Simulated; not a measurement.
**AlN: one change and its effect**

System: AlN (P6₃mc, 4 atoms in the cell).
Method of the first run: DFT r2SCAN, scalar-relativistic, plane waves, PAW, no spin polarisation.

The structure derives from an entry of the Crystallography Open Database. Text and figures count atoms from 1; the logs count them from 0 in places.

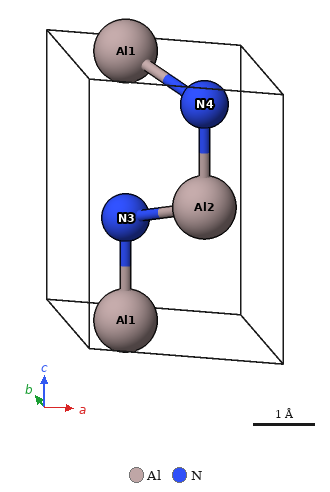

Figure 1. The input geometry (ball-and-stick view of the cell of the calculation, seen slightly off an axis; atoms are numbered from 1 in the order of the input). An atom can appear more than once, as a periodic image. Near neighbours in the periodic cell (some may lie outside the picture): Al has 4 N at 1.75 to 2.01 Å; N has 4 Al at 1.75 to 2.01 Å.

Input, the first run:
```yaml
crystal:
  lattice:
    - [3.355198565, 0.0, 0.0]
    - [-1.6775992825, 2.905687192, 0.0]
    - [0.0, 0.0, 4.5801324578]
  atoms:
    - { symbol: Al, position: [0.3333333333, 0.6666666667, 0.0016929024] }
    - { symbol: Al, position: [0.6666666667, 0.3333333333, 0.5016929024] }
    - { symbol: "N", position: [0.3333333333, 0.6666666667, 0.3833070976] }
    - { symbol: "N", position: [0.6666666667, 0.3333333333, 0.8833070976] }
basis:
  ecutwfc: 500
kpoints:
  mp_grid: { grid: [12, 12, 6] }
hamiltonian:
  xc: r2scan
scf:
  occupations: { method: gaussian, width: 0.05 }
output:
  forces: true
  stress: true
  eigenvalues: true
```

Command:
```bash
dft run input.yaml --threads 2 --pin off --max-ram 5120MiB --backend cpu --events-out ev --progress --plain --runs-dir out
```

Hardware: 2 threads of Intel Xeon @ 2.50GHz (Skylake/Cascade Lake), 189 GiB of memory available, shared host.

Output, shortened to warnings, some set-up lines, iterations and results (the first run):
```
Basis set: ecut = 500 eV, 1133 PW (Γ), exchange–correlation on 100×100×144 points (64 copies of the dense FFT grid, shifted against one another)
Symmetry: 12 space group operations
k-points: 76 of 864 (time reversal used)
Initial density: superposition of atomic densities (neutral atoms: chi_scale 0, normalization atom), corrected by the library's trained network
[...]
SCF iter   1: F=—  HF=-1855.833975 eV  |F-HF|=—  |Δ(HF+E_count)|=         —  Δρ=7.26e-3  dr2=2.54e-2  dr2_τ=2.86e-1  ethr=1.77e-3  ⟨swp⟩=5.7  Hψ=5952  notcnv=0
SCF iter   2: F=—  HF=-1855.961943 eV  |F-HF|=—  |Δ(HF+E_count)|=   1.28e-1  Δρ=4.78e-3  dr2=4.32e-3  dr2_τ=5.17e-4  ethr=1.59e-4  ⟨swp⟩=2.5  Hψ=2502  notcnv=0
SCF iter   3: F=—  HF=-1855.961861 eV  |F-HF|=—  |Δ(HF+E_count)|=   8.14e-5  Δρ=1.39e-3  dr2=5.37e-4  dr2_τ=8.01e-5  ethr=2.70e-5  ⟨swp⟩=1.0  Hψ=915  notcnv=0
SCF iter   4: F=—  HF=-1855.961818 eV  |F-HF|=—  |Δ(HF+E_count)|=   4.31e-5  Δρ=2.62e-4  dr2=3.46e-5  dr2_τ=1.96e-6  ethr=3.36e-6  ⟨swp⟩=2.9  Hψ=1667  notcnv=0
SCF iter   5: F=—  HF=-1855.961812 eV  |F-HF|=—  |Δ(HF+E_count)|=   6.46e-6  Δρ=3.82e-5  dr2=4.82e-7  dr2_τ=5.82e-8  ethr=2.16e-7  ⟨swp⟩=2.0  Hψ=1391  notcnv=0
SCF iter   6: F=-1855.961812 eV  HF=-1855.961812 eV  |F-HF|=1.33e-8  |Δ(HF+E_count)|=   2.66e-7  Δρ=1.17e-5  dr2=6.27e-8  dr2_τ=1.61e-9  ethr=6.25e-10  ⟨swp⟩=5.1  Hψ=4557  …
SCF 1 converged in 6 iterations: F = -1855.961812 eV  dr2 = 6.27e-8
SCF converged after 6 iterations
Free energy (F): -1855.961812 eV
Harris-Foulkes:  -1855.961812 eV  (|F-HF|=1.33e-8)
Internal energy: -1855.961812 eV  (E = F + TS)
E sigma→0 (E₀):  -1855.961812 eV
Fermi energy:    8.368822 eV
--- Per-component energies (eV) ---
  E_band       = 14.268927
  E_kinetic    = 316.734000
  E_local      = -471.124639  (includes V_loc(G=0)·N_el)
  E_nonlocal   = 107.754729
  E_hartree    = 165.398613
  E_xc         = -196.182011
  E_vxc        = -236.437366  (∫ρ·V_xc dr)
  E_paw        = -1204.237582  (= ΣΔE_a)
  E_vpaw       = -46.286494  (= ΣTr[D̂ρ^β])
  E_aug_tail   = 0.000037  (compensation charges beyond the density's cutoff)
  E_vtau       = 12.836904  (kinetic-family band-sum trace: ∫τ·v_τ [+ j·A + Jᵃ·Aᵃ] dr)
  E_ewald      = -574.125614
  E_core_change = -0.179345  (= ΣΔE_core)
  E_smearing   = -0.000000  (= −TS)
  E_closure    = 0.000000  (closes the sum)
  Σ components = -1855.961812   (vs F -1855.961812, Δ=0.00e0)
--- Forces (eV/Å), atoms counted from 1 ---
  atom   1  Al    -0.00000000    -0.00000000    -2.62249542
  atom   2  Al    -0.00000000     0.00000000    -2.62249542
  atom   3  N     -0.00000000     0.00000000     2.62265248
  atom   4  N      0.00000000    -0.00000000     2.62265248
  max |Σ_I F_I| component: 3.14e-4 eV/Å
--- Stress (GPa, compression-positive) ---
      -27.796473       0.000000       0.000000
        0.000000     -27.796473       0.000000
        0.000000       0.000000      31.688480
  P = ⅓ Tr σ = -7.9682 GPa (-79.682 kbar)
```

The second run used a changed input.

The two runs side by side:

| quantity | the first run | the second run |
| --- | --- | --- |
| outcome | converged | converged |
| free energy per atom (eV) | −463.9905 | −464.0497 |
| gap on the mesh (eV) | 3.88 | 3.61 |
| pressure (GPa) | −7.97 | −16.92 |
| volume per atom (Å³) | 11.16 | 11.65 |
| largest force (eV/Å) | 2.623 | 1.261 |
| SCF iterations | 6 | 6 |
| irreducible k-points | 76 | 76 |
| plane waves at Γ | 1133 | 1169 |
| wall time (shared host) | 11 s | 10 s |

Which change of the input explains these differences?

The change (lines with − go, lines with + come):
```diff
-    - [0.0, 0.0, 4.5801324578]
+    - [0.0, 0.0, 4.7792686516]
```

With the same functional and potentials, the second run lies 59.3 meV per atom lower. The gap on the mesh goes from 3.88 to 3.61 eV. The pressure goes from −7.97 to −16.92 GPa. The largest force goes from 2.623 to 1.261 eV/Å. The volume per atom goes from 11.16 to 11.65 Å³. The number of SCF iterations is the same. The plane waves at Γ go from 1133 to 1169.

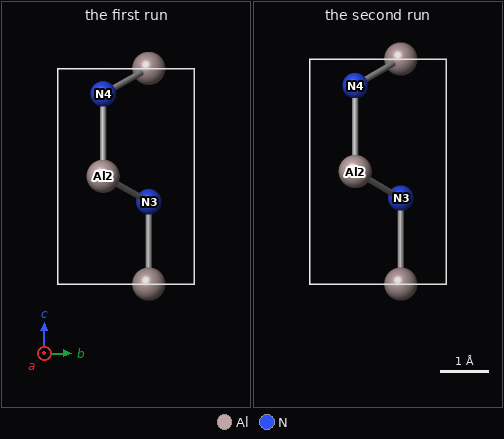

Figure 2. The two input geometries at one scale (ball-and-stick view of the cell of the calculation, along the a axis). No atom moves by more than 0.005 Å relative to the cell. The volume changes by +4.3 %, with a = b stay at 3.355 Å, c 4.580 → 4.779 Å (+4.3 %). Among the contacts that change: Al–N 1.748 → 1.824 Å, Al–N 2.012 → 2.018 Å.

Output, shortened to warnings, some set-up lines, iterations and results (the second run):
```
Basis set: ecut = 500 eV, 1169 PW (Γ), exchange–correlation on 100×100×144 points (64 copies of the dense FFT grid, shifted against one another)
Symmetry: 12 space group operations
k-points: 76 of 864 (time reversal used)
Initial density: superposition of atomic densities (neutral atoms: chi_scale 0, normalization atom), corrected by the library's trained network
[...]
SCF iter   1: F=—  HF=-1856.080943 eV  |F-HF|=—  |Δ(HF+E_count)|=         —  Δρ=6.89e-3  dr2=2.36e-2  dr2_τ=2.43e-1  ethr=1.77e-3  ⟨swp⟩=5.8  Hψ=5986  notcnv=0
SCF iter   2: F=—  HF=-1856.199133 eV  |F-HF|=—  |Δ(HF+E_count)|=   1.18e-1  Δρ=4.63e-3  dr2=4.30e-3  dr2_τ=4.78e-4  ethr=1.47e-4  ⟨swp⟩=2.5  Hψ=2485  notcnv=0
SCF iter   3: F=—  HF=-1856.198884 eV  |F-HF|=—  |Δ(HF+E_count)|=   2.49e-4  Δρ=1.26e-3  dr2=5.24e-4  dr2_τ=8.44e-5  ethr=2.69e-5  ⟨swp⟩=1.1  Hψ=932  notcnv=0
SCF iter   4: F=—  HF=-1856.198826 eV  |F-HF|=—  |Δ(HF+E_count)|=   5.84e-5  Δρ=2.80e-4  dr2=4.29e-5  dr2_τ=2.28e-6  ethr=3.28e-6  ⟨swp⟩=2.2  Hψ=1417  notcnv=0
SCF iter   5: F=—  HF=-1856.198814 eV  |F-HF|=—  |Δ(HF+E_count)|=   1.15e-5  Δρ=3.11e-5  dr2=2.64e-7  dr2_τ=5.67e-8  ethr=2.68e-7  ⟨swp⟩=2.1  Hψ=1392  notcnv=0
SCF iter   6: F=-1856.198814 eV  HF=-1856.198814 eV  |F-HF|=7.22e-9  |Δ(HF+E_count)|=   2.37e-7  Δρ=1.01e-5  dr2=4.99e-8  dr2_τ=1.40e-9  ethr=6.25e-10  ⟨swp⟩=5.1  Hψ=4567  …
SCF 1 converged in 6 iterations: F = -1856.198814 eV  dr2 = 4.99e-8
SCF converged after 6 iterations
Free energy (F): -1856.198814 eV
Harris-Foulkes:  -1856.198814 eV  (|F-HF|=7.22e-9)
Internal energy: -1856.198814 eV  (E = F + TS)
E sigma→0 (E₀):  -1856.198814 eV
Fermi energy:    7.788867 eV
--- Per-component energies (eV) ---
  E_band       = 8.870025
  E_kinetic    = 312.380112
  E_local      = -474.472664  (includes V_loc(G=0)·N_el)
  E_nonlocal   = 106.757857
  E_hartree    = 165.845284
  E_xc         = -194.930886
  E_vxc        = -234.754209  (∫ρ·V_xc dr)
  E_paw        = -1203.539795  (= ΣΔE_a)
  E_vpaw       = -45.513472  (= ΣTr[D̂ρ^β])
  E_aug_tail   = 0.000036  (compensation charges beyond the density's cutoff)
  E_vtau       = 12.786644  (kinetic-family band-sum trace: ∫τ·v_τ [+ j·A + Jᵃ·Aᵃ] dr)
  E_ewald      = -568.059413
  E_core_change = -0.179345  (= ΣΔE_core)
  E_smearing   = -0.000000  (= −TS)
  E_closure    = 0.000000  (closes the sum)
  Σ components = -1856.198814   (vs F -1856.198814, Δ=0.00e0)
--- Forces (eV/Å), atoms counted from 1 ---
  atom   1  Al     0.00000000     0.00000000    -1.26081040
  atom   2  Al     0.00000000    -0.00000000    -1.26081040
  atom   3  N     -0.00000000     0.00000000     1.26092964
  atom   4  N     -0.00000000    -0.00000000     1.26092964
  max |Σ_I F_I| component: 2.38e-4 eV/Å
--- Stress (GPa, compression-positive) ---
      -29.683812      -0.000000      -0.000000
        0.000000     -29.683812       0.000000
       -0.000000       0.000000       8.607832
  P = ⅓ Tr σ = -16.9199 GPa (-169.199 kbar)
```
